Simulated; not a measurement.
System: substitution (removed In, added Y) in InP.

Starting cell:
```
CELL_PARAMETERS angstrom
4.20630 0.00000 0.00000
-2.10310 3.64270 0.00000
0.00000 0.00000 6.90510
ATOMIC_POSITIONS crystal
In 0.66667 0.33333 0.50020
In 0.33333 0.66667 0.00020
P 0.66667 0.33333 0.87480
P 0.33333 0.66667 0.37480
```

How it was computed, with an electronic-structure code: charge states of a point defect in a periodic supercell, each relaxed, energies over the elements' standard states with the Fermi level at the host's valence band top, point-charge and potential alignment terms added, no band filling term, levels over that top; plane waves with PAW datasets; energies extrapolated to zero smearing. Level: PBE, allowed.

- host atoms in supercell: 48
- wave cutoff: 420 eV
- k mesh: 2×2×2
- occupations: Gaussian
- smearing width: 0.01 eV
- k shift: (0.5, 0.5, 0.5) (mesh steps)
- start displacement: 0 Å
- defect kind: substitution
- removed element: In
- added element: Y
- defect place: (0.6667, 0.3333, 0.5002) (fraction of the host cell vector)
- host gap: 0.501 eV
- static dielectric xx yy zz: (13.9, 13.9, 14.91)

What does the calculation give for the formation energy of each charge state against the Fermi level?

Of the charges run, 0 is the lowest at every Fermi level in the gap, so no transition level between them lies inside it. Of the charges run, the lowest is 0 at the valence band top, 0 at mid-gap and 0 at the conduction band bottom, 0.50 eV higher. With the Fermi level at mid-gap the formation energy is −1.4 eV against the elements' standard states.

```
charge  formation energy with the Fermi level at the valence band top (eV)
    +1                                                               -1.14
     0                                                               -1.43
    -1                                                                0.12
```

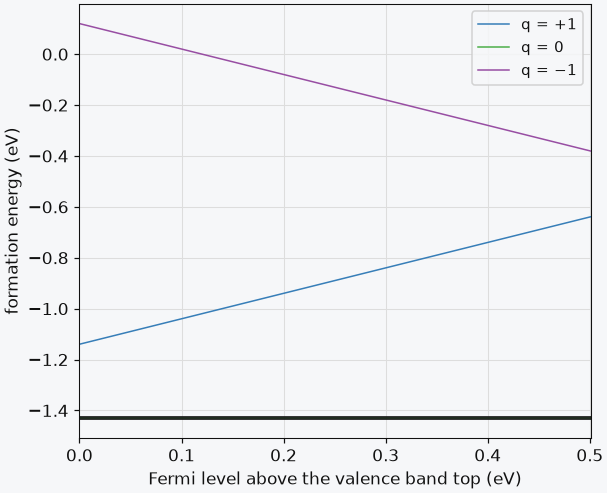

The thick line follows the lowest charge state; the axis spans the host's computed gap.

Caveats: a crossing between the sampled k points may be missed; bands overlap; charged cell in a neutralising background; coarse k mesh; narrow smearing for a metal; small supercell; starting moments lost; symmetry that the supercell leaves at the site kept.

Wall time of the runs with 48 atoms in the input: PBE single point, 33 s; PBE relaxation (3 runs), 3.7 to 6.1 min each. They ran on 4 threads of Arm Neoverse V1. Launch command: `dft run input.yaml --threads 4 --pin off --max-ram 6144MiB --backend cpu --events-out ev --progress --plain --runs-dir out`. The times give a sense of scale, and aren't a controlled comparison. The machines were shared with other jobs. The program was a development build.
